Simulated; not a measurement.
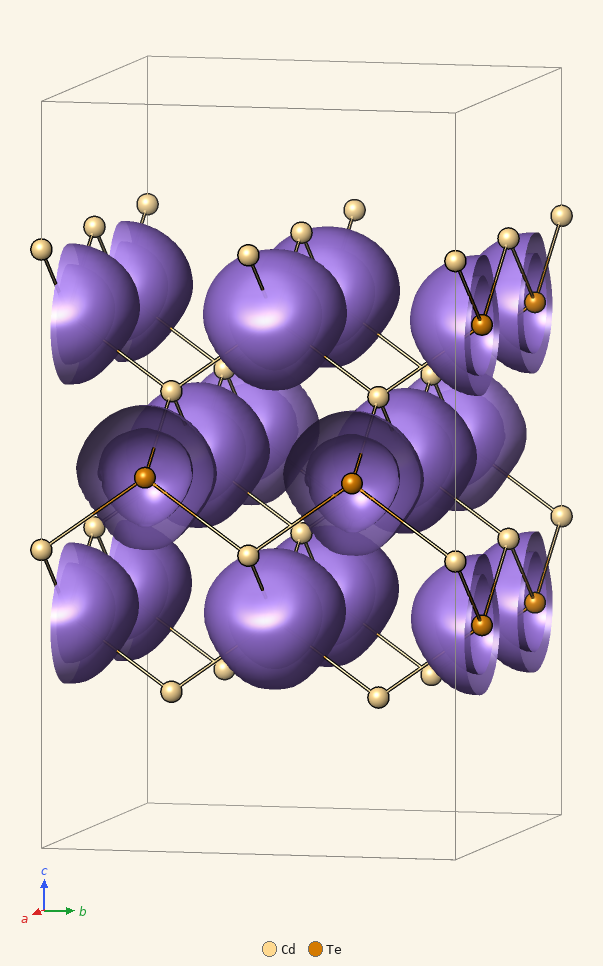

The picture shows: Cd4Te3 (slab). Isosurface of the electron localisation function at 0.55 (purple), seen slightly off an axis. Core shells and regions of very low density are left out. Sticks mark near contacts.

These are results of DFT PBEsol, scalar-relativistic, plane waves, PAW, not measurements.

In a PAW calculation such maps are meaningful between the atoms, not at the nuclei.

```cif
data_structure
_symmetry_space_group_name_H-M 'P 1'
_symmetry_Int_Tables_number 1
_cell_length_a 4.5887
_cell_length_b 4.5887
_cell_length_c 24.7340
_cell_angle_alpha 90.000
_cell_angle_beta 90.000
_cell_angle_gamma 90.000
_cell_volume 520.79
loop_
_atom_site_label
_atom_site_type_symbol
_atom_site_fract_x
_atom_site_fract_y
_atom_site_fract_z
_atom_site_occupancy
Cd1 Cd 0.50000 0.50000 0.30323 1
Te1 Te 0.50000 0.00000 0.36882 1
Cd2 Cd 0.00000 0.00000 0.43441 1
Te2 Te 0.00000 0.50000 0.50000 1
Cd3 Cd 0.50000 0.50000 0.56559 1
Te3 Te 0.50000 0.00000 0.63118 1
Cd4 Cd 0.00000 0.00000 0.69677 1
```

Identify the bonds, lone pairs and shells in this picture.

At this value the surface marks out three regions wrapped around Te (the valence shell of each), counted in one cell of 7 atoms. Counts are for one cell; the picture repeats the cell along the surface.

Values along some short contacts:
Cd–Te (2.81 Å): the ELF is about 0.45 at the midpoint and 0.15 at its lowest between the atoms.

Does the calculation make it a metal, or give it a gap?

It is metallic or semimetallic at this level of theory: no gap opens.

Timing: the PBEsol single point behind this (7 atoms in its input) took 81 s (wall time) on one thread of Arm Neoverse V2, with a peak memory of 0.84 GiB. Launch command: `dft run input.yaml --threads 1 --pin off --max-ram 2560MiB --backend cpu --events-out ev --progress --plain --runs-dir out`. The host was shared, so the time is rough. The program was a development build.
